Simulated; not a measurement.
# Ru: geometry relaxation (part 3 of 3)

The same run, continued: Ru (slab, 16 atoms in the cell); DFT PBE, scalar-relativistic, plane waves, PAW, no spin polarisation; cutoff 420 eV, 4×4×1 k-mesh, Gaussian smearing of 0.1 eV. The structure derives from an entry of the Crystallography Open Database. The input holds or restrains some coordinates. It belongs to a series of runs on one base structure; here: clean slab, lower planes held.

Geometry of the input (Å; fractional positions):
```
5.4401  0.0000  0.0000
-2.7200  4.7112  0.0000
0.0000  0.0000  22.4452
Ru 0.3333  0.1667  0.3564
Ru 0.3333  0.6667  0.3564
Ru 0.8333  0.1667  0.3564
Ru 0.8333  0.6667  0.3564
Ru 0.1667  0.3333  0.4521
Ru 0.1667  0.8333  0.4521
Ru 0.6667  0.3333  0.4521
Ru 0.6667  0.8333  0.4521
Ru 0.3333  0.1667  0.5479
Ru 0.3333  0.6667  0.5479
Ru 0.8333  0.1667  0.5479
Ru 0.8333  0.6667  0.5479
Ru 0.1667  0.3333  0.6436
Ru 0.1667  0.8333  0.6436
Ru 0.6667  0.3333  0.6436
Ru 0.6667  0.8333  0.6436
```

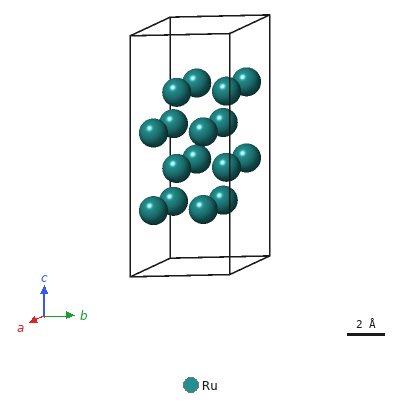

Figure 1. The geometry at step 4 of the log (spheres-only view of the cell of the calculation, with the vacuum cut short, seen slightly off an axis).

## Key numbers

| quantity | value |
| --- | --- |
| outcome | converged under the restraints of the input |
| electrons treated | 256 |
| free energy | −94050.4647 eV |
| work function, top face | 4.93 eV |
| work function, bottom face | 4.98 eV |
| Fermi energy | 5.874 eV |
| gap on the k-point mesh | none (metallic) |
| final volume | 575.25 Å³ |
| work function (upper face) | 4.93 eV |
| largest force (length of the vector) at the end, held atoms and coordinates included | 0.721 eV/Å |
| hardware | 4 threads of Intel Xeon @ 2.90GHz (Ice Lake), 32 GiB of memory available, shared host |
| wall time | 29 s (CPU time 90 s) |
| peak memory | 1.6 GiB |
